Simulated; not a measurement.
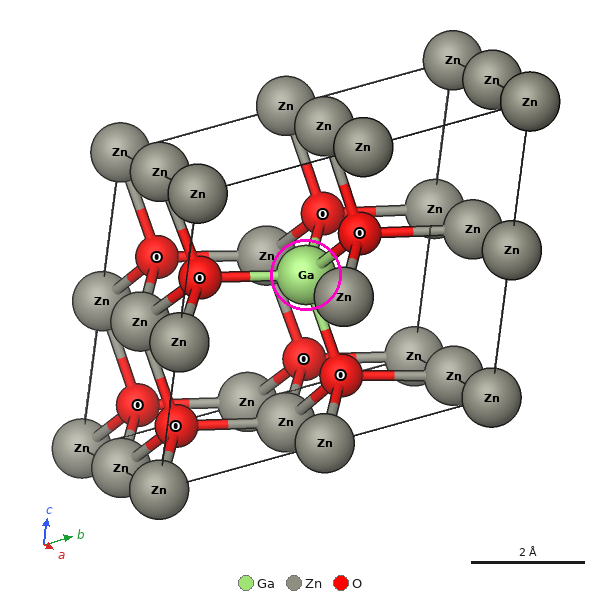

The figure gives a ball-and-stick picture of the atoms, viewed slightly off an axis. The lines enclose the supercell; boundary atoms appear with their images. The host is ZnO, in a cell of 16 sites, and the cell is neutral. A ring marks the defect's site.

Question: Identify the point defect.

Answer: Gallium on a zinc site (a substitutional impurity). It is bonded to four O in a tetrahedral arrangement at about 1.9 Å.

Results below were computed with DFT PBE, scalar-relativistic, plane waves, PAW; the settings were plane waves up to 420 eV, a 3×3×3 sampling of the Brillouin zone, Gaussian smearing of 0.01 eV, collinear spins.

Question: Is a magnetic moment found?

Answer: Yes, a net moment of 0.1 μB per cell in this solution, though bands are partly filled on the k-mesh, so it needn't be a moment of the defect.

The atoms were relaxed in the host's cell with DFT PBE, scalar-relativistic, plane waves, PAW.

Time and hardware: the PBE relaxation behind this (16 atoms in its input) took 26 s of wall time on 4 threads of Arm Neoverse V2, with a peak memory of 0.74 GiB. The machine was shared with other jobs. The program was a development build.
